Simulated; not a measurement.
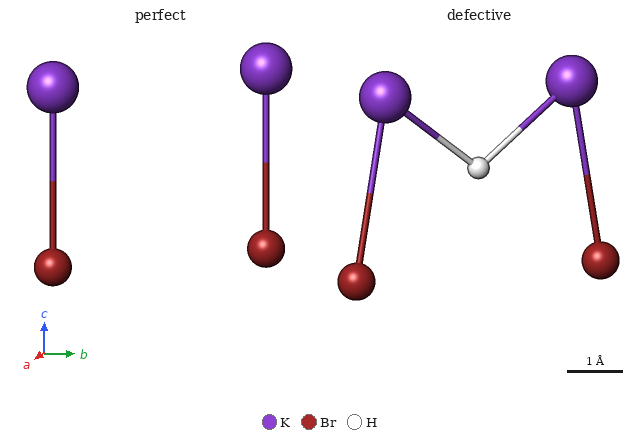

Left: perfect KBr. Right: the same region with one point defect, after relaxing the atoms in a supercell of 32 sites. A ball-and-stick model of the atoms within 4.6 Å of one point, in a slice 3.4 Å thick across the line of sight, seen slightly off an axis.

Theory: DFT PBE, scalar-relativistic, plane waves, PAW. Set-up: plane-wave cutoff 420 eV; k-point mesh 2 × 2 × 2; occupations gaussian; smearing width 0.01 eV; mesh shifted by (0.5, 0.5, 0.5); no spin polarisation. The cell is small and the k-mesh coarse, so the numbers are rough. A uniform background neutralises the charged cell. The axes drawn are those of the host's conventional cell.

Which defect is it?

An extra hydrogen atom is put between the host's atoms (an interstitial).

The charge state of the cell is −1.

How does the lattice respond?

The H atom starts at a place that has, in the undisturbed host, about 4 K at 2.90 Å, 4 Br at 2.90 Å around it and ends with 4 K at 2.54 Å. Of the host's atoms, a bromine atom moves furthest from its site, by 0.42 Å.

Wall time of the runs, where recorded: PBE single point (32 atoms), 6.9 s on 4 threads of Intel Xeon Platinum 8581C (Emerald Rapids); PBE relaxation (33 atoms), 88 s on 4 threads of Arm Neoverse V1. The times give a sense of scale, and aren't a controlled comparison. The machines were shared, so the times are rough. The program was a development build.
